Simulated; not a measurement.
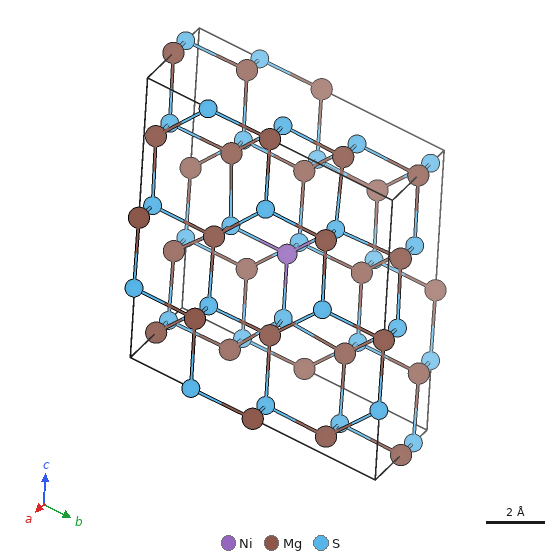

Ball-and-stick representation of a periodic structure, projected slightly off an axis. The lines enclose the supercell; boundary atoms appear with their images. The host is MgS, in a cell of 32 sites, and the cell carries a charge of +1.

Question: Spot the defect.

Answer: Nickel on a magnesium site (a substitutional impurity). It is bonded to four S in a tetrahedral arrangement at about 2.3 Å.

All computed values are from DFT PBE, scalar-relativistic, plane waves, PAW. Settings: E_cut = 420 eV, a 2×2×2 grid in reciprocal space, Gaussian smearing of 0.01 eV, collinear spins.

Question: Is a magnetic moment found?

Answer: Yes, a net moment of 3.0 μB per cell in this solution.

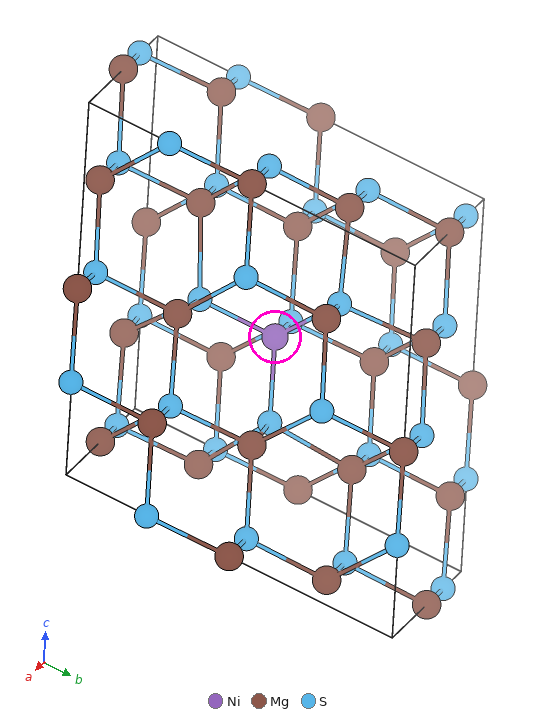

The same cell with a ring at the defect's site.

The atoms were relaxed in the host's cell with the program, DFT PBE, scalar-relativistic, plane waves, PAW.

Time and hardware: the PBE relaxation behind this (32 atoms in its input) needed 59 s (wall time) on 4 threads of Arm Neoverse V1, with a peak memory of 2.5 GiB. The machine was shared, and the program was a development build.
